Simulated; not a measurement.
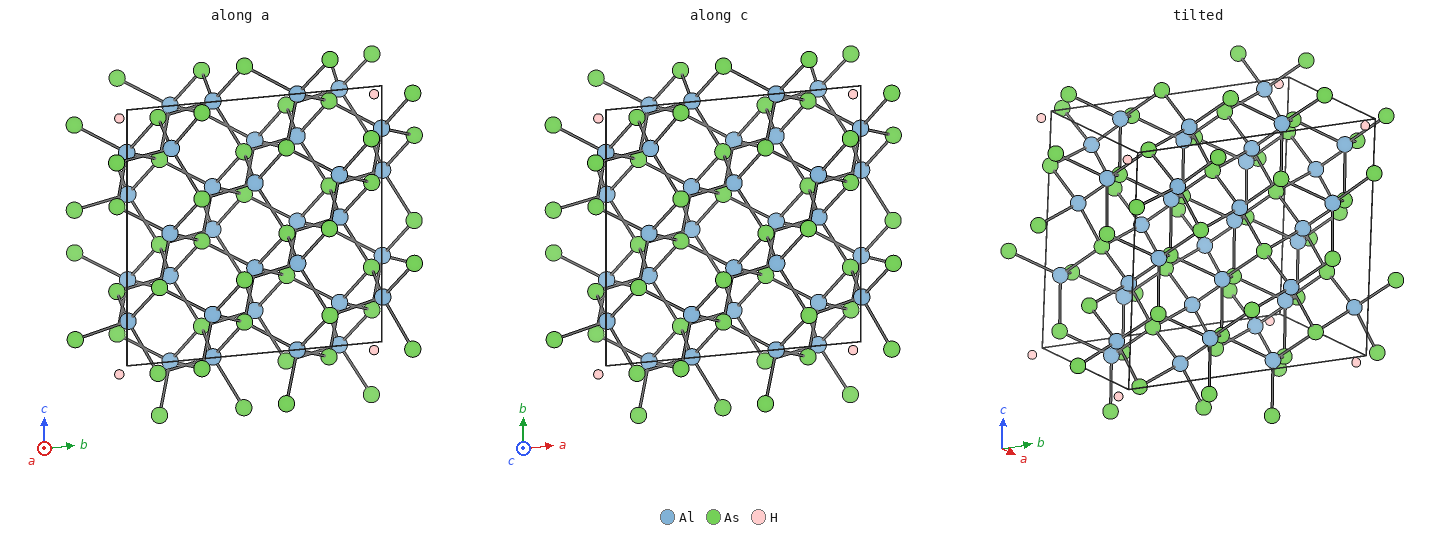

Drawn in the ball-and-stick manner and seen along the a axis, along the c axis and slightly off an axis. Atoms at the boundary of the simulation cell (the box) are drawn once for each face, edge or corner they touch. A few atoms beyond the faces are included.

- The material is Al24As24H.
- The atoms follow space group R3 (No. 146); the Bravais lattice is rhombohedral (trigonal R).
- The cell has 49 atoms, namely 24 Al, 24 As, 1 H.
- Al sits among four As in a tetrahedral arrangement. Each As atom has four Al in a tetrahedral arrangement around it.
- The bonds build a three-dimensional framework; H atoms get no bond from the drawing's distance rule.

The structure comes from a structure listed in the Materials Project, repeated into a supercell with a point defect put in. The atoms were relaxed in a fixed cell with the program, DFT PBE, scalar-relativistic, plane waves, PAW.

Cost: the PBE relaxation behind this (49 atoms in its input) needed 5.1 min of wall time on 4 threads of AMD EPYC 7R43 (Zen 3), with a peak memory of 3 GiB. The host was shared, so the time is rough. The program was a development build.
